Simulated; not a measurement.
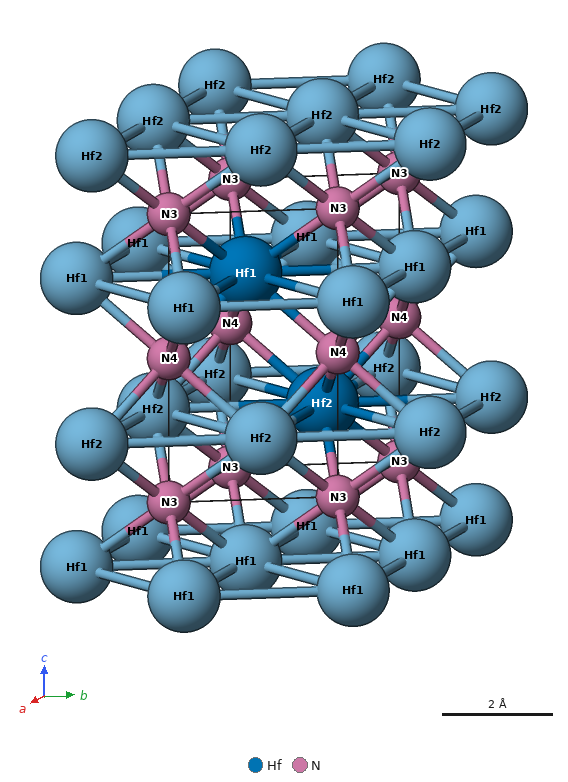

The structure of the first run (ball-and-stick view of the cell of the calculation, seen slightly off an axis; neighbours outside the cell are drawn fainter; atoms are numbered from 1 in the order of the input). An atom can appear more than once, as a periodic image.

**HfN: a failed or faulty run and its cure**

System: HfN (4 atoms in the cell).
Method of the first run: DFT, r2SCAN, plane waves, PAW, no spin polarisation.

The structure derives from a Materials Project entry. Some settings of this run were made unusual or wrong on purpose. Text and figures count atoms from 1; the logs count them from 0 in places.

### Input file, the first run
```yaml
crystal:
  lattice:
    - [3.1339080219, 0.0, 0.0]
    - [-1.566954011, 2.7140439601, 0.0]
    - [0.0, 0.0, 5.41676772]
  atoms:
    - { symbol: Hf, position: [0.66666667, 0.33333333, 0.75] }
    - { symbol: Hf, position: [0.33333333, 0.66666667, 0.25] }
    - { symbol: "N", position: [0.0, 0.0, 0.0] }
    - { symbol: "N", position: [0.0, 0.0, 0.5] }
basis:
  ecutwfc: 500
  ecutrho_ratio: 1
kpoints:
  mp_grid: { grid: [18, 18, 8] }
hamiltonian:
  xc: r2scan
scf:
  occupations: { method: gaussian, width: 0.1 }
  max_iter: 60
output:
  forces: true
  eigenvalues: true
  stress: true
relax:
  adjacent_minimum: "off"
  f_tol: 0.01
  max_steps: 80
  cell: { stress_tol: 0.05 }
```

Launched with:
```bash
dft run input.yaml --threads 1 --pin off --max-ram 3072MiB --backend cpu --events-out ev --progress --plain --runs-dir out
```

Hardware: 1 thread of Intel Xeon (Granite Rapids), 32 GiB of memory available, shared host.

### Output, shortened to warnings, some set-up lines, iterations and results (the first run)
```
Warning: basis.ecutrho_ratio = 1 (ecutrho = 500 eV) is below the records' recommended 2000 eV
Basis set: ecut = 500 eV, 1159 PW (Γ), exchange–correlation on 72×72×120 points (64 copies of the dense FFT grid, shifted against one another)
Symmetry: 24 space group operations
k-points: 185 of 2592
Initial density: superposition of atomic densities (neutral atoms: chi_scale 0, normalization atom), corrected by the library's trained network
[...]
SCF iter   1: F=—  HF=-32243.464940 eV  |F-HF|=—  |Δ(HF+E_count)|=         —  Δρ=1.61e-2  dr2=1.03e-1  dr2_τ=3.72e-1  ethr=1.77e-3  ⟨swp⟩=5.0  Hψ=22650  notcnv=0  defer=87
SCF iter   2: F=—  HF=-32243.553978 eV  |F-HF|=—  |Δ(HF+E_count)|=   8.90e-2  Δρ=8.75e-3  dr2=3.46e-2  dr2_τ=1.28e-3  ethr=1.67e-4  ⟨swp⟩=2.0  Hψ=15224  notcnv=0  defer=316
SCF iter   3: F=—  HF=-32243.548014 eV  |F-HF|=—  |Δ(HF+E_count)|=   5.96e-3  Δρ=5.34e-3  dr2=9.24e-3  dr2_τ=5.31e-4  ethr=5.59e-5  ⟨swp⟩=2.0  Hψ=10511  notcnv=0  defer=316
SCF iter   4: F=—  HF=-32243.546920 eV  |F-HF|=—  |Δ(HF+E_count)|=   1.09e-3  Δρ=1.71e-3  dr2=9.15e-4  dr2_τ=4.11e-5  ethr=1.49e-5  ⟨swp⟩=2.8  Hψ=12287  notcnv=0  defer=316
SCF iter   5: F=—  HF=-32243.546912 eV  |F-HF|=—  |Δ(HF+E_count)|=   8.16e-6  Δρ=4.04e-4  dr2=1.07e-4  dr2_τ=4.67e-6  ethr=1.48e-6  ⟨swp⟩=2.9  Hψ=12293  notcnv=0  defer=316
[... 36 lines ...]
SCF iter   5: F=—  HF=-32243.568141 eV  |F-HF|=—  |Δ(HF+E_count)|=   2.18e-9  Δρ=2.62e-6  dr2=1.40e-9  dr2_τ=2.81e-11  ethr=1.14e-11  ⟨swp⟩=2.2  Hψ=11998  notcnv=0
SCF iter   6: F=—  HF=-32243.568141 eV  |F-HF|=—  |Δ(HF+E_count)|=   1.00e-9  Δρ=5.01e-7  dr2=5.32e-11  dr2_τ=1.36e-11  ethr=2.25e-12  ⟨swp⟩=2.0  Hψ=12181  notcnv=0
SCF iter   7: F=-32243.568141 eV  HF=-32243.568141 eV  |F-HF|=2.18e-11  |Δ(HF+E_count)|=  5.46e-11  Δρ=1.40e-7  dr2=4.65e-12  dr2_τ=5.97e-13  ethr=1.00e-12  ⟨swp⟩=4.3  …
SCF 5 converged in 7 iterations: F = -32243.568141 eV  dr2 = 4.65e-12
relax step   5: F+E_penalty+E_count = -32243.56814100 eV  Δ(F+E_penalty+E_count) = -6.284e-4 eV  max|allowed force component| = 5.551e-17 eV/Å  Δτ_max = 0.0000 Å  P = +0.001 …
basis re-selected at this cell: Δ(F+E_penalty+E_count) = -6.284e-4 eV, ΔP = +0.003 GPa vs the last step (what re-selecting the basis moved, of the pressure what is left beyond the Pulay correction that the steps carried, after the strain that the cell walked since its last selection, with what the …
SCF converged after 7 iterations
Free energy (F): -32243.568141 eV
Harris-Foulkes:  -32243.568141 eV  (|F-HF|=2.18e-11)
Internal energy: -32243.565476 eV  (E = F + TS)
E sigma→0 (E₀):  -32243.566809 eV
Entropy (-TS):   -0.002665 eV (-0.666 meV/atom)
Fermi energy:    22.948200 eV
--- Per-component energies (eV) ---
  E_band       = 288.074142
  E_kinetic    = 1113.185213
  E_local      = -9582.418640  (includes V_loc(G=0)·N_el)
  E_nonlocal   = -2406.881989
  E_hartree    = 4539.547700
  E_xc         = -688.911879
  E_vxc        = -758.323984  (∫ρ·V_xc dr)
  E_paw        = -14161.162984  (= ΣΔE_a)
  E_vpaw       = 2805.628224  (= ΣTr[D̂ρ^β])
  E_aug_tail   = 0.006734  (compensation charges beyond the density's cutoff)
  E_vtau       = 37.783053  (kinetic-family band-sum trace: ∫τ·v_τ [+ j·A + Jᵃ·Aᵃ] dr)
  E_ewald      = -11057.513546
  E_core_change = 0.583914  (= ΣΔE_core)
  E_smearing   = -0.002665  (= −TS)
  E_closure    = -0.000000  (closes the sum)
  Σ components = -32243.568141   (vs F -32243.568141, Δ=0.00e0)
--- Forces (eV/Å), atoms counted from 1 ---
  atom   1  Hf    -0.00000000     0.00000000     0.00000000
  atom   2  Hf     0.00000000    -0.00000000     0.00000000
  atom   3  N      0.00000000     0.00000000    -0.00000000
  atom   4  N     -0.00000000    -0.00000000     0.00000000
  max |Σ_I F_I| component: 1.85e-17 eV/Å
--- Stress (GPa, compression-positive) ---
        0.023169       0.000000      -0.000000
        0.000000       0.023169       0.000000
       -0.000000       0.000000      -0.044564
  P = ⅓ Tr σ = 0.0006 GPa (0.006 kbar)
--- Relaxed structure (4 steps of the walk, 4 accepted, 1 SCFs on fresh bases) ---
  F+E_penalty+E_count = -32243.56814100 eV   max|allowed force component| = 5.551e-17 eV/Å   (the final SCF, on the basis selected at the relaxed cell)
  cell:  # Å, volume = 47.1808 Å³
    - [3.1594874409239986, 2.9103078873257886e-11, 0.0]
    - [-1.5797437204872036, 2.7361963867635173, 0.0]
    - [0.0, 0.0, 5.457596448366662]
  atoms:
[...]
```

Diagnose this run and give a change of the input that cures it.

This input holds a deliberate fault: a density cutoff below the usual four times the waves' (`basis.ecutrho_ratio`). The density grid cannot represent the products of the waves. The program still converged; that alone doesn't make its numbers results for the intended system. The program warns: the cutoff is below the recommended one.

A run of the same system that converges differs from this input as follows (lines with − go, lines with + come):
```diff
-  ecutrho_ratio: 1
-  max_iter: 60
```

### Output, shortened to warnings, some set-up lines, iterations and results (the second run)
```
Basis set: ecut = 500 eV, 1159 PW (Γ), exchange–correlation on 96×96×160 points (64 copies of the dense FFT grid, shifted against one another)
Symmetry: 24 space group operations
k-points: 185 of 2592
Initial density: superposition of atomic densities (neutral atoms: chi_scale 0, normalization atom), corrected by the library's trained network
[...]
SCF iter   1: F=—  HF=-32243.099807 eV  |F-HF|=—  |Δ(HF+E_count)|=         —  Δρ=1.37e-2  dr2=7.20e-2  dr2_τ=2.92e-1  ethr=1.77e-3  ⟨swp⟩=5.1  Hψ=22744  notcnv=0  defer=94
SCF iter   2: F=—  HF=-32243.222513 eV  |F-HF|=—  |Δ(HF+E_count)|=   1.23e-1  Δρ=8.29e-3  dr2=3.31e-2  dr2_τ=2.12e-3  ethr=1.16e-4  ⟨swp⟩=2.0  Hψ=15224  notcnv=0  defer=316
SCF iter   3: F=—  HF=-32243.218165 eV  |F-HF|=—  |Δ(HF+E_count)|=   4.35e-3  Δρ=5.21e-3  dr2=9.38e-3  dr2_τ=8.46e-4  ethr=5.33e-5  ⟨swp⟩=2.0  Hψ=10358  notcnv=0  defer=316
SCF iter   4: F=—  HF=-32243.218043 eV  |F-HF|=—  |Δ(HF+E_count)|=   1.21e-4  Δρ=2.10e-3  dr2=1.95e-3  dr2_τ=9.43e-5  ethr=1.51e-5  ⟨swp⟩=1.2  Hψ=7114  notcnv=0  defer=313
SCF iter   5: F=—  HF=-32243.217945 eV  |F-HF|=—  |Δ(HF+E_count)|=   9.78e-5  Δρ=4.53e-4  dr2=1.24e-4  dr2_τ=2.84e-6  ethr=3.15e-6  ⟨swp⟩=2.0  Hψ=10935  notcnv=0  defer=313
[... 28 lines ...]
SCF iter   3: F=—  HF=-32243.220720 eV  |F-HF|=—  |Δ(HF+E_count)|=   4.72e-7  Δρ=2.36e-6  dr2=1.43e-10  dr2_τ=7.55e-10  ethr=6.95e-12  ⟨swp⟩=2.0  Hψ=12418  notcnv=0
SCF iter   4: F=—  HF=-32243.220720 eV  |F-HF|=—  |Δ(HF+E_count)|=   9.30e-9  Δρ=3.92e-7  dr2=4.54e-11  dr2_τ=1.81e-11  ethr=1.00e-12  ⟨swp⟩=5.3  Hψ=30850  notcnv=0
SCF iter   5: F=-32243.220720 eV  HF=-32243.220720 eV  |F-HF|=7.28e-11  |Δ(HF+E_count)|=  1.82e-11  Δρ=2.43e-7  dr2=1.36e-11  dr2_τ=3.34e-12  ethr=1.00e-12  ⟨swp⟩=4.4  …
SCF 4 converged in 5 iterations: F = -32243.220720 eV  dr2 = 1.36e-11
relax step   4: F+E_penalty+E_count = -32243.22071996 eV  Δ(F+E_penalty+E_count) = -1.034e-4 eV  max|allowed force component| = 5.551e-17 eV/Å  Δτ_max = 0.0000 Å  P = -0.035 …
basis re-selected at this cell: Δ(F+E_penalty+E_count) = -1.034e-4 eV, ΔP = -0.001 GPa vs the last step (what re-selecting the basis moved, of the pressure what is left beyond the Pulay correction that the steps carried, after the strain that the cell walked since its last selection, with what the …
SCF converged after 5 iterations
Free energy (F): -32243.220720 eV
Harris-Foulkes:  -32243.220720 eV  (|F-HF|=7.28e-11)
Internal energy: -32243.218231 eV  (E = F + TS)
E sigma→0 (E₀):  -32243.219476 eV
Entropy (-TS):   -0.002489 eV (-0.622 meV/atom)
Fermi energy:    23.287536 eV
--- Per-component energies (eV) ---
  E_band       = 310.986757
  E_kinetic    = 1115.041919
  E_local      = -9491.909942  (includes V_loc(G=0)·N_el)
  E_nonlocal   = -2406.457386
  E_hartree    = 4505.746194
  E_xc         = -689.399844
  E_vxc        = -760.092266  (∫ρ·V_xc dr)
  E_paw        = -14161.661394  (= ΣΔE_a)
  E_vpaw       = 2804.509408  (= ΣTr[D̂ρ^β])
  E_aug_tail   = 0.000034  (compensation charges beyond the density's cutoff)
  E_vtau       = 38.402764  (kinetic-family band-sum trace: ∫τ·v_τ [+ j·A + Jᵃ·Aᵃ] dr)
  E_ewald      = -11115.161728
  E_core_change = 0.583914  (= ΣΔE_core)
  E_smearing   = -0.002489  (= −TS)
  E_closure    = 0.000000  (closes the sum)
  Σ components = -32243.220720   (vs F -32243.220720, Δ=0.00e0)
--- Forces (eV/Å), atoms counted from 1 ---
  atom   1  Hf     0.00000000     0.00000000     0.00000000
  atom   2  Hf     0.00000000    -0.00000000     0.00000000
  atom   3  N     -0.00000000    -0.00000000     0.00000000
  atom   4  N     -0.00000000    -0.00000000    -0.00000000
  max |Σ_I F_I| component: 9.25e-18 eV/Å
--- Stress (GPa, compression-positive) ---
       -0.029330      -0.000000       0.000000
       -0.000000      -0.029330       0.000000
        0.000000       0.000000      -0.045723
  P = ⅓ Tr σ = -0.0348 GPa (-0.348 kbar)
--- Relaxed structure (3 steps of the walk, 2 accepted, 1 SCFs on fresh bases) ---
  F+E_penalty+E_count = -32243.22071996 eV   max|allowed force component| = 5.551e-17 eV/Å   (the final SCF, on the basis selected at the relaxed cell)
  cell:  # Å, volume = 46.4513 Å³
    - [3.1443010731061904, 2.896319243063878e-11, 0.0]
    - [-1.5721505365781785, 2.723044606442151, 0.0]
    - [0.0, 0.0, 5.425245008021082]
  atoms:
[...]
```

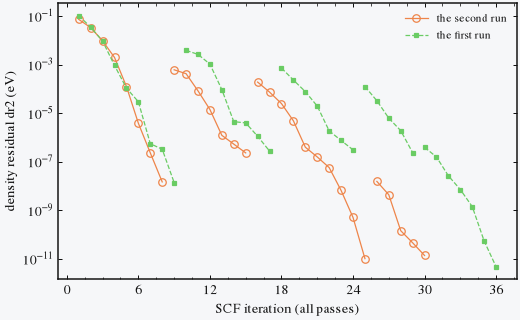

Convergence of the two runs: density residual dr2 against the SCF iteration. A break in a curve parts two SCF passes. The second run takes 30 iterations in all, and the first run takes 36.

### The two runs side by side

| quantity | the first run | the second run |
| --- | --- | --- |
| outcome | converged | converged |
| free energy per atom (eV) | −8060.8920 | −8060.8052 |
| energy per atom, smearing taken to zero (eV) | −8060.8917 | −8060.8049 |
| gap on the mesh (eV) | 0.00 | 0.00 |
| pressure (GPa) | 0.00 | −0.03 |
| volume per atom (Å³) | 11.80 | 11.61 |
| largest force (eV/Å) | 0.000 | 0.000 |
| SCF iterations | 36 | 30 |
| irreducible k-points | 185 | 185 |
| wall time (shared host) | 2.1 min | 64 s |

The free energy of the second run is 86.9 meV per atom higher, which comes mainly from the change of cutoff or grids; a solver setting shouldn't move a converged energy. The volume per atom goes from 11.80 to 11.61 Å³. The SCF takes 30 iterations over all geometry steps against 36. On the same kind of shared host the second run took about 0.52 times as long.

Notes on the second run: Spin–orbit coupling is left out, which matters for Hf.
